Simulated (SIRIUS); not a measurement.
## Energy of Pd along an even scaling of the cell

System: Pd (Fm-3m, 1 atom in the cell).
Method: Kohn-Sham DFT of a periodic cell, PBEsol, dojo-sr-pbesol-0.4.1-standard, no spin polarisation (SIRIUS 7.12.0).

The 7 runs differ only in the geometry, by an even scaling of the cell at fixed fractional positions. The structure derives from an entry of the Crystallography Open Database.

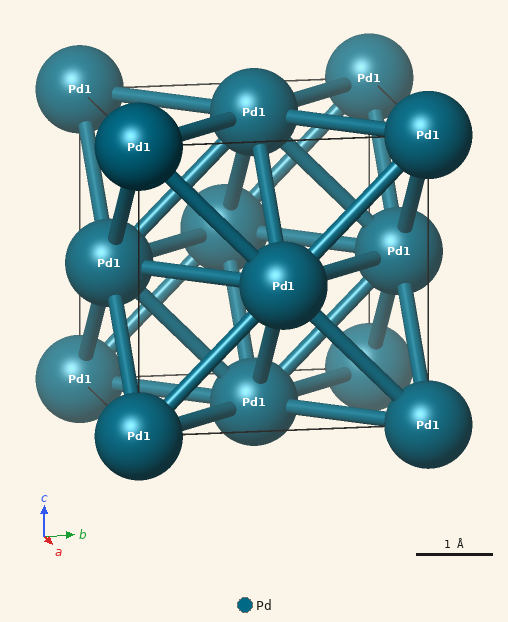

Figure 1. The structure of run 4 (ball-and-stick view of the cell 4 times as large as that of the calculation, set on its symmetry axes, seen slightly off an axis; atoms are numbered from 1 in the order of the input). An atom can appear more than once, as a periodic image.

## Input of run 4
```
{
  "control": {
    "processing_unit": "cpu",
    "verbosity": 2,
    "num_bands_to_print": 16,
    "print_forces": true,
    "print_stress": true
  },
  "parameters": {
    "electronic_structure_method": "pseudopotential",
    "xc_functionals": ["XC_GGA_X_PBE_SOL", "XC_GGA_C_PBE_SOL"],
    "gk_cutoff": 9.1,
    "pw_cutoff": 18.2,
    "ngridk": [12, 12, 12],
    "shiftk": [0, 0, 0],
    "smearing": "fermi_dirac",
    "smearing_width": 0.0018374661,
    "num_bands": 16,
    "num_mag_dims": 0,
    "num_dft_iter": 100,
    "energy_tol": 1e-08,
    "density_tol": 1e-06
  },
  "iterative_solver": {
    "type": "davidson",
    "min_tolerance": 1e-10
  },
  "mixer": {
    "type": "anderson",
    "beta": 0.7,
    "max_history": 8
  },
  "settings": {
    "tol_ne": 1e-10,
    "pseudo_grid_cutoff": 6.5
  },
  "unit_cell": {
    "lattice_vectors": [
      [0.0, 3.678351901584, 3.678351901584],
      [3.678351901584, 0.0, 3.678351901584],
      [3.678351901584, 3.678351901584, 0.0]
    ],
    "atom_coordinate_units": "lattice",
    "atom_types": ["Pd"],
    "atom_files": {
      "Pd": "Pd.json"
    },
    "atoms": {
      "Pd": [
        [0.0, 0.0, 0.0]
      ]
    }
  }
}
```

Command:
```bash
upf_to_json Pd.upf
OMP_NUM_THREADS=1 sirius.scf --input=sirius.json --output=out.json --task=0
```

Run 5 differs from it as follows:
```diff
-      [0.0, 3.678351901584, 3.678351901584],
-      [3.678351901584, 0.0, 3.678351901584],
-      [3.678351901584, 3.678351901584, 0.0]
+      [0.0, 3.702712557966, 3.702712557966],
+      [3.702712557966, 0.0, 3.702712557966],
+      [3.702712557966, 3.702712557966, 0.0]
```

## Results, with one run withheld

| run | volume per atom (Å³) | free energy per atom, from the lowest run given (meV) | pressure (GPa) |
| --- | --- | --- | --- |
| 1 | 13.865 | 21.51 | 11.01 |
| 2 | 14.160 | 6.19 | 5.72 |
| 3 | 14.455 | 0.00 | 1.08 |
| 4 | 14.750 | 1.81 | −2.98 |
| 5 | 15.045 | ? | ? |
| 6 | 15.340 | 25.48 | −9.60 |
| 7 | 15.635 | 45.69 | −12.31 |

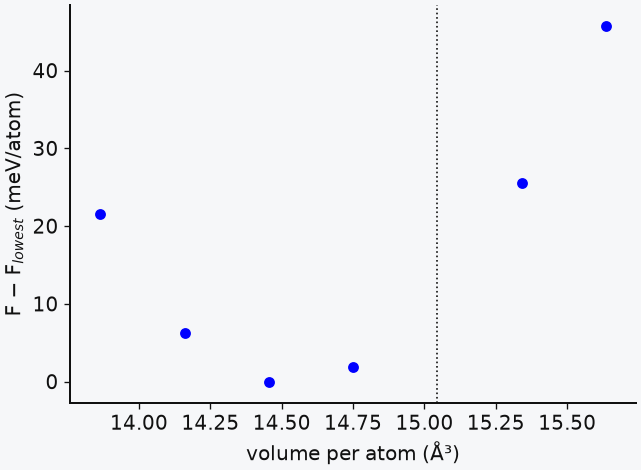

Figure 2. Free energy per atom of the runs given; the dotted line marks run 5.

Fit the runs given and predict run 5.

A cubic polynomial in V^(−2/3) (the Birch–Murnaghan form), fitted to the 6 runs given, misses them by under 0.01 meV per atom. With x = V^(−2/3) − 0.16680 Å⁻², it reads F = 0.70286 − 1680.1 x + 7.3373e+05 x² + 3.5951e+06 x³ (meV per atom). At run 5 it gives 10.59 meV per atom, and the run itself gives 10.60. The slope of the fit gives a pressure −dF/dV of −6.50 GPa there, and the run prints −6.52 GPa. The fit has its minimum at 14.531 Å³ per atom, where V d²F/dV² gives 206 GPa: the bulk modulus at this level, since symmetry fixes the shape and the positions.

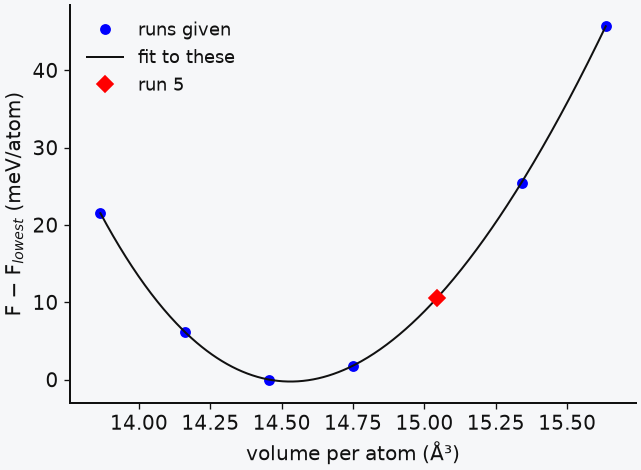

Figure 3. The fit and the withheld run.

## Some lines of the output (run 5)
```
[...]
[find] Efermi                         :       0.70141470
[find] Total energy                   :    -134.86143181 (Ha),    -269.72286362 (Ry)
[find] Free energy (E-TS)             :    -134.86217266 (Ha),    -269.72434533 (Ry)
[find] Efermi                         :       0.70180358
[find] Total energy                   :    -134.86143204 (Ha),    -269.72286408 (Ry)
[find] Free energy (E-TS)             :    -134.86217273 (Ha),    -269.72434547 (Ry)
[find] Efermi                         :       0.70187557
[find] Total energy                   :    -134.86143204 (Ha),    -269.72286407 (Ry)
[find] Efermi                         :       0.70187559
[find] Total energy                   :    -134.86143205 (Ha),    -269.72286410 (Ry)
[find] Efermi                         :       0.70188240
[find] Total energy                   :    -134.86143205 (Ha),    -269.72286411 (Ry)
[find] Efermi                         :       0.70188259
[find] Efermi                         :       0.70188238
```

Timing: 7 timed runs behind this (PBEsol single point) took 27 to 74 s of wall time each (median 56 s), on one thread of AMD EPYC 7571. The hosts were shared with other jobs.
